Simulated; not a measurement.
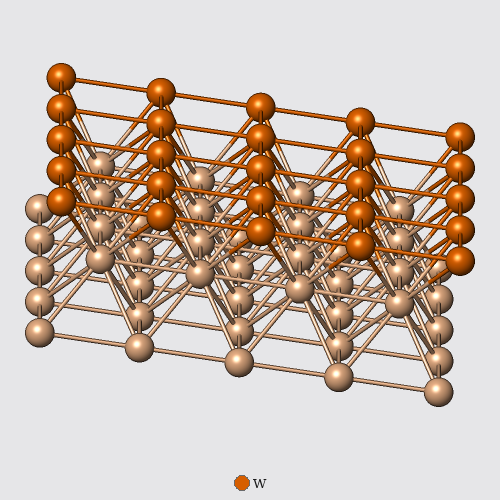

The system is F on a W(100) slab cut from the Fm-3m phase, its upper half relaxed before the scan (12 atoms of substrate and one adsorbate in a 2 × 2 cell); the picture shows it without the atoms that are moved over the map. 
- F is moved over the surface cell; relaxed at each place: the height of the adsorbate's atoms; substrate rigid; the origin of the map has the adsorbate above W9.
- Places are given modulo a cell vector. The map is drawn in real space over the plane of the surface.
- The scan uses a 6 × 6 grid; 10 points were computed and 26 follow by symmetry.
- Places are given in fractions of the 1 × 1 surface cell.
- Energies are in eV, from the lowest grid point.
- The runs have no spin polarisation; a magnetic state may lie lower.
- Theory: DFT PBE, scalar-relativistic, plane waves, PAW. Settings: cutoff 420 eV, k-mesh 5×5×1, gaussian smearing 0.1 eV, no spin polarisation.

Range: position of F13 along the first surface vector from 0.000 to 0.833; position of F13 along the second surface vector from 0.000 to 0.833.

Q: What landscape does the calculation give?

A: The lowest grid point is at a bridge site between two W atoms, (0/6, 3/6) of the cell vectors; the map holds 2 wells of about this depth. The highest grid point, a fourfold hollow over a second-layer W atom, (3/6, 3/6) of the cell vectors, lies 0.623 eV above the lowest. On the interpolated surface the easiest way out of the lowest well to a well of about the same depth near a bridge site between two W atoms, (3/6, 0/6) of the cell vectors passes a barrier of about 0.27 eV. At the lowest point the adsorbate has 2 W at 2.13 Å as nearest neighbours, at the highest 4 W at 2.47 Å. Its relaxed height above the top atom is 1.58 Å at the lowest and 1.42 Å at the highest point.

```
second ↓, first →    0/6    1/6    2/6    3/6    4/6    5/6
              5/6  0.270  0.291  0.249  0.126  0.249  0.291
              4/6  0.178  0.249  0.380  0.431  0.380  0.249
              3/6  0.000  0.126  0.431  0.623  0.431  0.126
              2/6  0.178  0.249  0.380  0.431  0.380  0.249
              1/6  0.270  0.291  0.249  0.126  0.249  0.291
              0/6  0.264  0.270  0.178  0.000  0.178  0.270
```

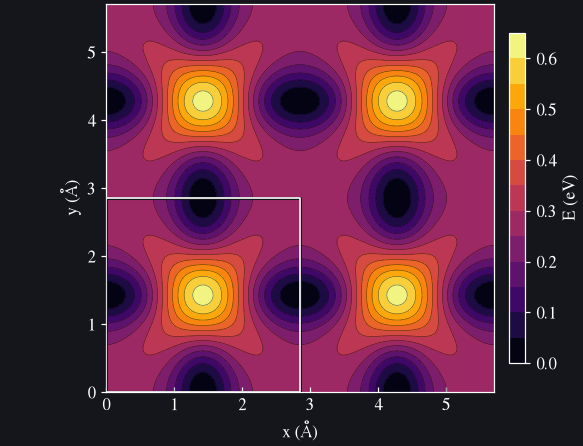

The picture shows filled contours, the outline of one cell of the 2 × 2 shown. Between grid points the surface is interpolated.

Time for the 10 points that were run: 8.1 min on 4 threads of Arm Neoverse V2 (shared host).

PAW datasets: the set soft_1.
